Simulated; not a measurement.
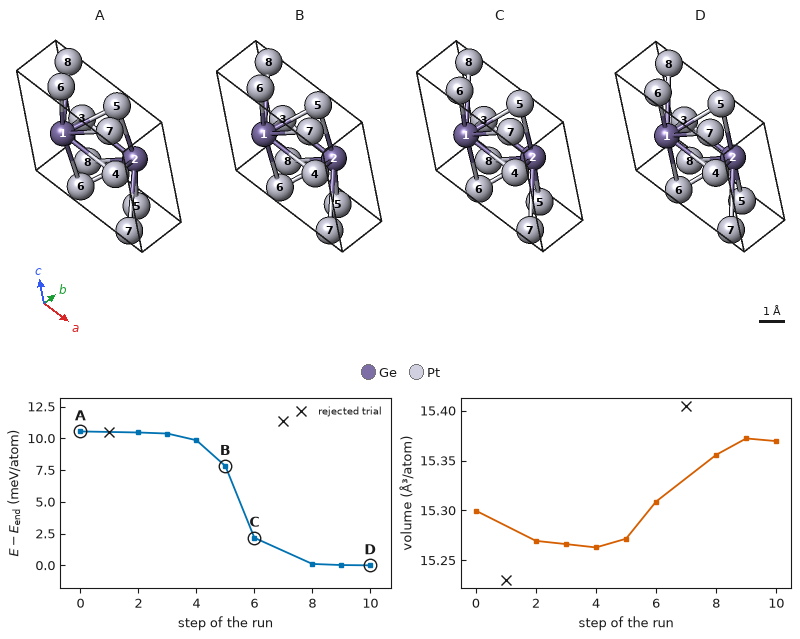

Frames of a relaxation of a crystal of GePt$_{3}$ (set up in C2/m), marked on the history of the run. Style: ball-and-stick. Shown: the cell of the calculation, slightly off an axis.

The calculation used DFT r2SCAN, scalar-relativistic, plane waves, PAW.

The input:
```yaml
crystal:
  lattice:
    - [3.9151027335, -3.9123824958, 0.0]
    - [3.9151027335, 3.9123824958, 0.0]
    - [-3.9070935494, 0.0, 3.9954103287]
  atoms:
    - { symbol: Ge, position: [0.25128952, 0.25128952, 0.50011858] }
    - { symbol: Ge, position: [0.74871048, 0.74871048, 0.49988142] }
    - { symbol: Pt, position: [0.25079966, 0.74920034, 0.5] }
    - { symbol: Pt, position: [0.74920034, 0.25079966, 0.5] }
    - { symbol: Pt, position: [0.69280135, 0.69280135, 0.0022675] }
    - { symbol: Pt, position: [0.30719865, 0.30719865, 0.9977325] }
    - { symbol: Pt, position: [0.8084247, 0.1915753, 0.0] }
    - { symbol: Pt, position: [0.1915753, 0.8084247, 0.0] }
basis:
  ecutwfc: 500
kpoints:
  mp_grid: { grid: [8, 8, 10] }
hamiltonian:
  xc: r2scan
scf:
  occupations: { method: gaussian, width: 0.1 }
output:
  forces: true
  stress: true
  eigenvalues: true
  write_density: true
  write_potential: true
  elf: true
  volumetric_format: npy
relax:
  adjacent_minimum: "off"
  f_tol: 0.005
  max_steps: 80
  cell: { stress_tol: 0.05 }
```

Command:
```bash
dft run input.yaml --threads 2 --pin off --max-ram 5120MiB --backend cpu --events-out ev --progress --plain --runs-dir out
```

Q: Describe the path.

A: The run was cut off at its time limit before it had confirmed the relaxation, so the last structure need not be the relaxed one. Over 8 accepted moves (10 points after the start) the energy falls by 10.5 meV per atom. Largest force component: 0.016 eV/Å at the start, 0.0019 eV/Å at the end. Pressure: −0.41 GPa at the start and 0.00 GPa at the end. The line search rejected the trial steps at points 1, 7 of the run, counted from 0. The largest moves relative to the cell, 0.22 Å, are those of Ge1, Ge2, Pt5 and Pt6. Ge1 goes along [1 1 0]. Largest moves by element: Ge 0.22 Å, Pt 0.21 Å. The volume changes by +0.5 %, with a = b 5.535 → 5.593 Å (+1.1 %), c 5.588 → 5.478 Å (−2.0 %), γ 90.0° → 89.7°. Near-neighbour distances that change, for instance: Ge1–Pt3 2.779 → 3.055 Å, Ge1–Pt3 (another image) 2.756 → 2.540 Å, Ge1–Pt5 2.502 → 2.597 Å, Ge1–Pt5 (another image) 3.139 → 3.230 Å. Among the angles between lasting bonds that change: Ge1–Pt6–Ge1 167.1° → 179.6°, Ge1–Pt6–Ge2 86.8° → 76.6°, Ge1–Pt4–Ge1 179.9° → 177.5°. The space group stays C2/m (No. 12). The run took 9.2 min on 2 threads of Intel(R) Xeon(R) 6975P-C (Granite Rapids), on a shared host, peak memory 2.1 GiB. From step 0 to 5: Ge atoms move most (0.07 Å), volume −0.2 %, energy −2.7 meV per atom. From step 5 to 6: Ge atoms move most (0.09 Å), volume +0.2 %, energy −5.6 meV per atom. From step 6 to 10: Pt atoms move most (0.06 Å), volume +0.4 %, energy −2.2 meV per atom.

```csv
step,"E − E(0), meV/atom","largest force component, eV/Å","pressure, GPa","volume, Å³/atom",note
0,0.00,0.0160,-0.41,15.300,
1,-0.01,0.0167,0.62,15.230,rejected
2,-0.08,0.0175,0.05,15.270,
3,-0.17,0.0250,0.11,15.266,
4,-0.69,0.0568,0.23,15.263,
5,-2.73,0.1124,0.27,15.272,
6,-8.37,0.1841,0.50,15.309,
7,0.83,0.8326,1.17,15.404,rejected
8,-10.43,0.0384,0.20,15.356,
9,-10.52,0.0243,-0.03,15.372,
10,-10.54,0.0019,0.00,15.370,
```
